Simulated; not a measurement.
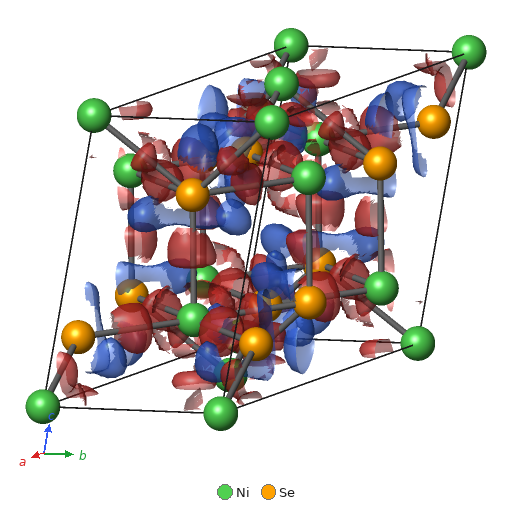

Figure 1: Ni$_{3}$Se$_{4}$. Bonding charge density, ρ(crystal) − Σ ρ(neutral atoms): red surfaces at +0.03 and blue ones at −0.03 e/Å³, in the conventional cell seen slightly off an axis (the regions close to the nuclei are left out). Cores are masked to 0.8 Å (Ni) and 0.8 Å (Se).

Space group C2/m; not relaxed (largest force 0.8 eV/Å); the calculation finds a residual pressure of about −8 GPa at this fixed cell; spin-polarised.

These are results of DFT LDA, scalar-relativistic, plane waves, PAW, not measurements.

In a PAW calculation such maps are meaningful between the atoms, not at the nuclei.

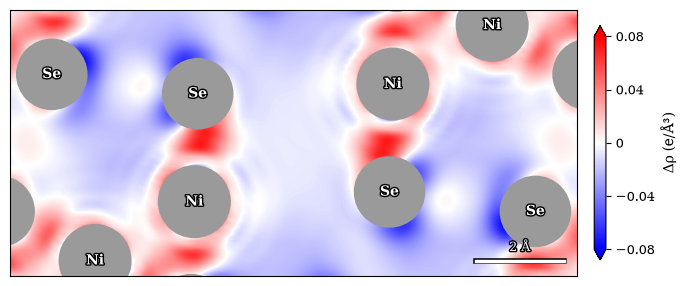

Second picture: a map on the (010) plane of the conventional cell, with grey discs over the atomic cores.

Q: Where does charge go when the atoms form this crystal?

A: Ni–Se (2.44 Å): Δρ is +0.05 e/Å³ at the midpoint. Ni–Ni (2.61 Å): Δρ is about zero at the midpoint. Over the whole cell, outside the masked cores, the largest gain, 0.07 e/Å³, lies 1.2 Å from a selenium nucleus and 1.3 Å from a nickel one, and the largest loss lies at the edge of the masked core of Se. The rearranged charge, half the integral of |Δρ|, is about 0.16 e an atom. Bader charges: Ni +0.30 and Se −0.23 e.

Q: Does the calculation give a gap?

A: It is metallic at this level of theory.

The run took 5 min on 2 threads of Arm Neoverse N1 (shared host), peak memory 1.4 GiB.
